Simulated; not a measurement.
Start from this file.

```
Si Zr O
1.0
     5.09594    0.00000    0.00000
     0.00000    5.09594    0.00000
     0.00000    0.00000    4.50670
Si Zr O
2 2 8
Direct
  0.50000 0.00000 0.50000
  0.00000 0.50000 0.50000
  0.00000 0.00000 0.00000
  0.50000 0.50000 0.00000
  0.17241 0.32759 0.74395
  0.82759 0.32759 0.25605
  0.67241 0.82759 0.25605
  0.32759 0.82759 0.74395
  0.82759 0.67241 0.74395
  0.17241 0.67241 0.25605
  0.32759 0.17241 0.25605
  0.67241 0.17241 0.74395
```

Say what kind of structure these coordinates give.

The solid is ZrSiO4. Symmetry: P4/nbm (No. 125), primitive tetragonal lattice. Counting shared atoms by their share gives 2 Zr, 2 Si, 8 O, or 12 atoms. The neighbours of Si are four O in a distorted tetrahedral arrangement at 1.66 Å. The Zr atoms are each bonded to eight O at 2.21 Å. The O atoms are each bonded to two Zr and one Si in a distorted trigonal planar arrangement (2.21 Å to Zr, 1.66 Å to Si). Some metal-metal contacts may not be counted. The bonds build a three-dimensional framework.

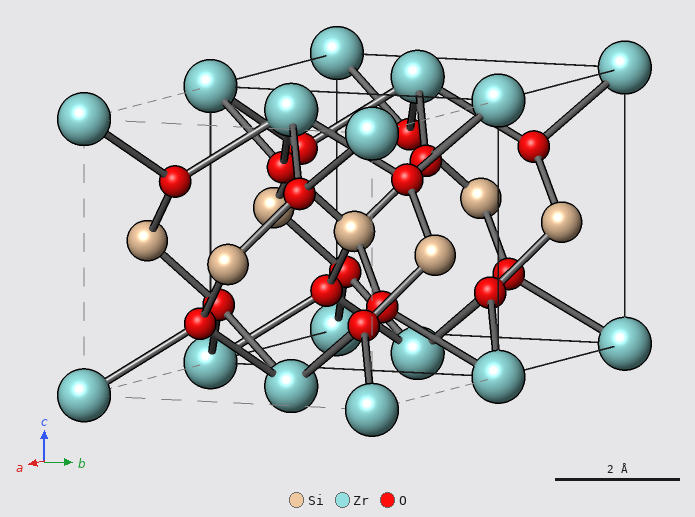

View slightly off an axis, drawn as a ball-and-stick model. The conventional unit cell (solid box) is repeated to 2×1×1 cells.

Its origin is a structure listed in the Materials Project, with elements exchanged, so it need not be a known form of the compound. Earlier steps of the study may have refined or changed the cell and positions. It went into a calculation with the program.

Cost: the run behind this (12 atoms in its input, 3 SCF iterations) took 70 s on 2 threads of Arm Neoverse V2, with a peak memory of 0.77 GiB. Launch command: `dft run input.yaml --threads 2 --pin off --max-ram 5120MiB --backend cpu --events-out ev --progress --plain --runs-dir out`. The host was shared, so the time is rough. The program was a development build.
